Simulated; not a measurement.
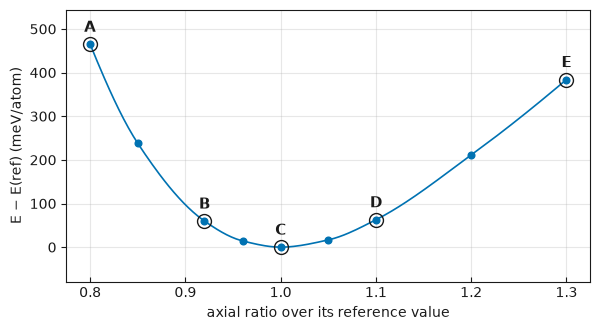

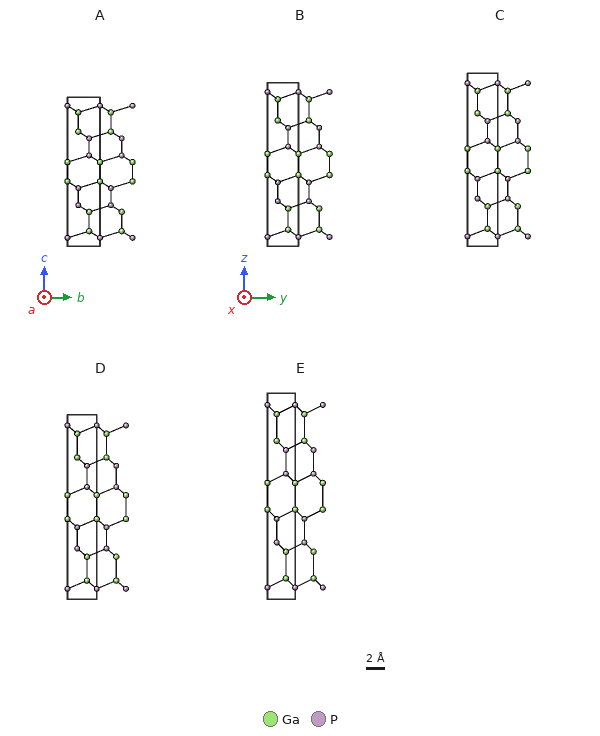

Solid GaP (R-3m): the ratio of the cell's length along z to its lengths across, counted as 1 for the reference, is changed at fixed volume (a c/a path), with the atoms kept at their fractional coordinates. x, y and z are the Cartesian axes of the input. The lettered frames are marked on the plot. The picture is a ball-and-stick view of the conventional cell (3 times the calculation's cell), repeated 2 × 2 × 1 with one cell outlined, seen along the a axis. Lengths and directions refer to the drawn axes.

Level of theory: DFT LDA, scalar-relativistic, plane waves, PAW. Settings: plane-wave cutoff 420 eV; k-point mesh 12 × 12 × 12; occupations gaussian; smearing width 0.05 eV; no spin polarisation. Energies (free energies at the smearing named) are counted from the cell as listed in its source, which wasn't relaxed.

Describe the profile.

The lowest computed point lies at the relative ratio 1.00 (0 meV/atom). The end points stand at 465 meV/atom (0.80) and 384 meV/atom (1.30). The unrelaxed reference is under a pressure of −4.8 GPa. The distortion keeps the space group R-3m. At the relative ratio 1.30 the cell of the drawing goes a 3.886 → 3.561 Å, b 3.886 → 3.561 Å, c 19.292 → 22.980 Å. The band gap on the mesh, 0.71 eV in the reference, closes at 0.80, 0.85, 1.20, 1.30.

Cost: 9 of the runs behind this (LDA single point; inputs of 4 atoms) took 16 to 33 s of wall time each (median 22 s), on one thread of Intel Xeon at 2.7 GHz. Launch command: `dft run input.yaml --threads 1 --pin off --max-ram 2560MiB --backend cpu --events-out ev --progress --plain --runs-dir out`. The hosts were shared, so the times are rough. The program was a development build.
